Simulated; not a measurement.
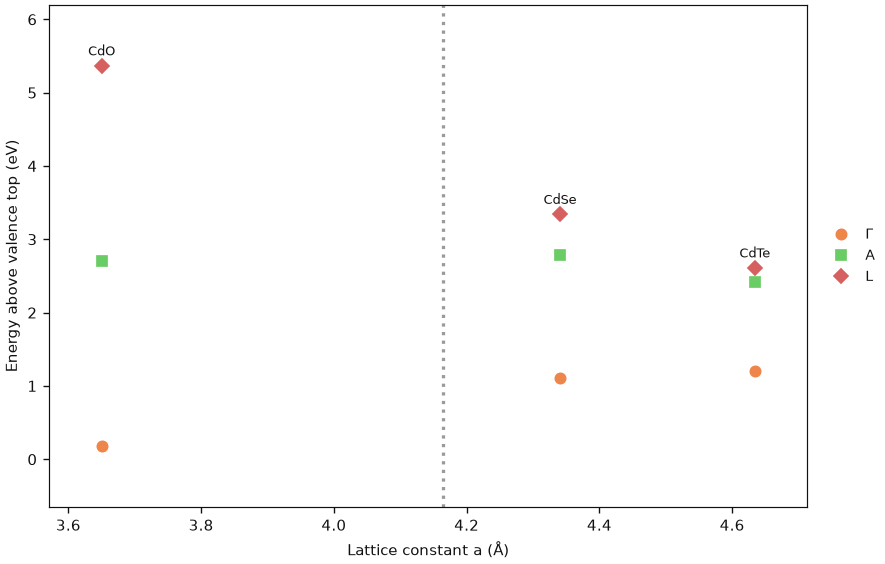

Lowest conduction level at each named k point, counted from the valence-band top at Γ, for four wurtzite crystals against the lattice constant, each in a cell relaxed with r2SCAN. All by the program with r2SCAN, without spin-orbit coupling, no moments; potentials: built-in PAW set.

```csv
compound,a (Å),k mesh,Γ (eV),A (eV),L (eV)
CdO,3.650,12×12×4,0.18,2.71,5.37
CdSe,4.341,12×12×4,1.11,2.79,3.34
CdTe,4.634,6×6×4,1.21,2.42,2.61
```

CdS (a = 4.165 Å, dotted line) is left out. Estimate its value at Γ.

A straight line through the other values at Γ gives 0.78 eV. The run gives 1.63 eV at Γ, 3.27 eV at A and 3.88 eV at L, so the line misses by 0.85 eV: a straight line in the lattice constant doesn't capture this level.

With the valence top at Γ, which of these have their lowest conduction level there too?

CdO, CdS, CdSe and CdTe (direct among these points).

The PAW data sets were made with another functional. LDA, GGA and most meta-GGA functionals understate gaps. Spin-orbit coupling is left out, which matters for Te and Se. The usual form of CdO is rocksalt. The usual form of CdTe is zincblende.

Run times: 4 timed runs behind this (r2SCAN single point; inputs of 4 atoms) took 5.5 to 68 s of wall time each, on 2 to 4 threads of AMD EPYC 7R43 (Zen 3) or Intel Xeon at 2.5 GHz (Skylake/Cascade Lake), where recorded. Some hosts were shared with other jobs. The program was a development build.
